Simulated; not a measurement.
**BN (slab): density, localisation and related maps**

```cif
data_structure
_symmetry_space_group_name_H-M 'P 1'
_symmetry_Int_Tables_number 1
_cell_length_a 2.5450
_cell_length_b 2.5450
_cell_length_c 26.0000
_cell_angle_alpha 90.000
_cell_angle_beta 90.000
_cell_angle_gamma 120.000
_cell_volume 145.84
loop_
_atom_site_label
_atom_site_type_symbol
_atom_site_fract_x
_atom_site_fract_y
_atom_site_fract_z
_atom_site_occupancy
B1 B 0.00000 0.00000 0.50000 1
N1 N 0.66667 0.33333 0.50000 1
```

These are results of DFT PBE+D3(BJ), scalar-relativistic, plane waves, PAW, not measurements.

Core electrons are frozen (PAW), and the valence fields are smoothed inside the atomic spheres.

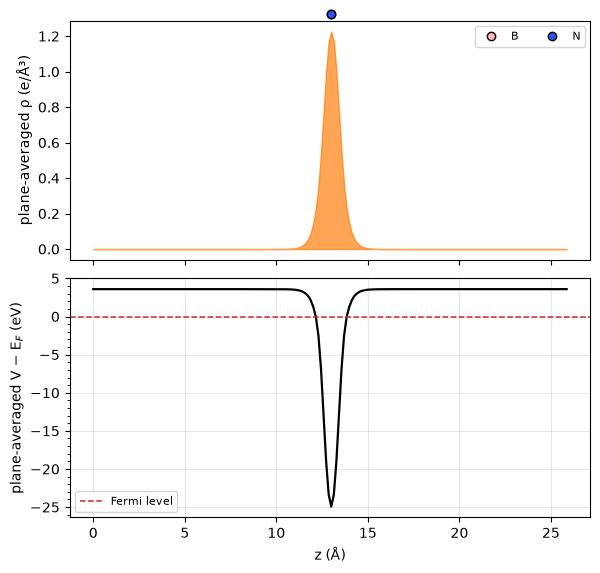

Figure 1. Plane average of the electrostatic potential energy of an electron and of the valence charge density (pseudo) across the slab. Circles mark the heights of the atoms.

Question: How far above the Fermi level of the calculation is the vacuum level?

Answer: 3.6 eV. The slab has a gap, so where the Fermi level lies in it, or at its edge, is a convention, and this isn't a work function in the metallic sense.

Question: How thick is the slab, and how wide the vacuum?

Answer: The outermost nuclei are 0.0 Å apart, in 1 atomic plane; the rest of the cell's height, 26.0 Å, is vacuum.

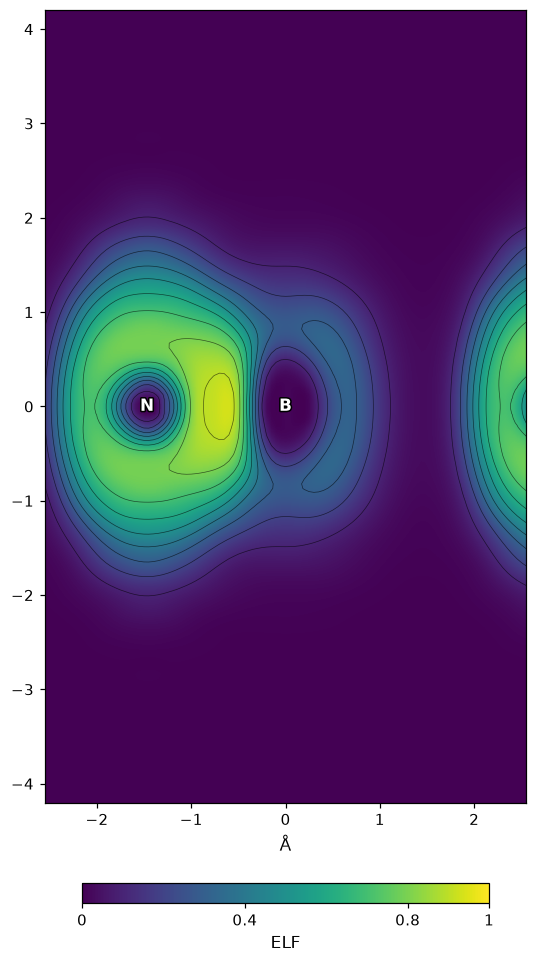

Figure 2. Electron localisation function on the (110) plane of the calculation cell, a cut from vacuum to vacuum.

Question: Describe what can be read from this map.

Answer:
- The section cuts through B and N sites.
- B–N (1.47 Å): the ELF peaks at about 0.95 between the atoms (a shared but strongly polarised pair).

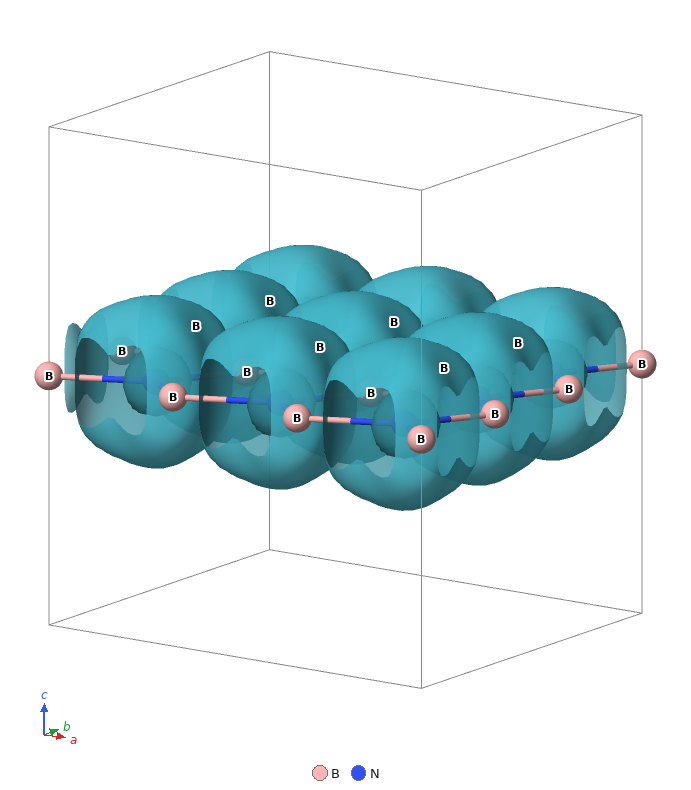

Figure 3. Isosurface of the ELF at 0.65 (cyan), seen slightly off an axis. Core shells and regions of very low density are left out. Sticks mark near contacts.

Question: Identify the bonds, lone pairs and shells in this picture.

Answer: The ELF exceeds this value in one region on N in which the atom's valence shell and bonds are merged, counted in one cell of 2 atoms. Counts are for one cell; the picture repeats the cell along the surface.

Run time: the PBE+D3(BJ) single point behind this (2 atoms in its input) took 4.8 s of wall time on one thread of Arm Neoverse V1, with a peak memory of 0.33 GiB. Launch command: `dft run input.yaml --threads 1 --pin off --max-ram 3072MiB --backend cpu --events-out ev --progress --plain --runs-dir out`. The host was shared with other jobs. The program was a development build.
